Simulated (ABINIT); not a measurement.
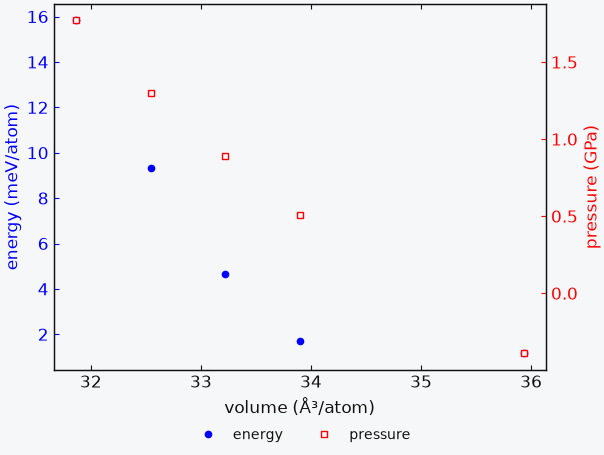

The figure shows the energy and pressure against volume for NaI, space group Fm-3m (No. 225).

Cell as given: a = 4.577 Å, b = 4.577 Å, c = 4.577 Å, α = 60.00°, β = 60.00°, γ = 60.00°; 2 atoms.

How it was computed, with ABINIT 10.8.3: plane-wave DFT, no spin polarisation; energies at scaled volumes of the given cell, shape and fractions fixed, counted from the fit's minimum, third-order Birch-Murnaghan fit. Level: PBE.

- k mesh: 7×7×7
- occupations: Fermi–Dirac
- smearing width: 0.05 eV
- potentials: SPMS NC PBE v1.0
- wave cutoff: 707.5 eV

The points at volume 34.58 Å³/atom and 35.25 Å³/atom are left out of the plot. What values does the calculation give there?

```
volume (Å³/atom)  energy (meV/atom)  pressure (GPa)
           34.58               0.23            0.18
           35.25               0.10           -0.12
```

Keep in mind: pressures at fixed basis lie under the slope of the energies.

Timing: a run of the PBE equation of state behind this (2 atoms in its input) took 2.1 min (wall time) on one thread of Arm Neoverse V1. Command: `abinit run.abi > log 2>&1`. The host was shared, so the time is rough.
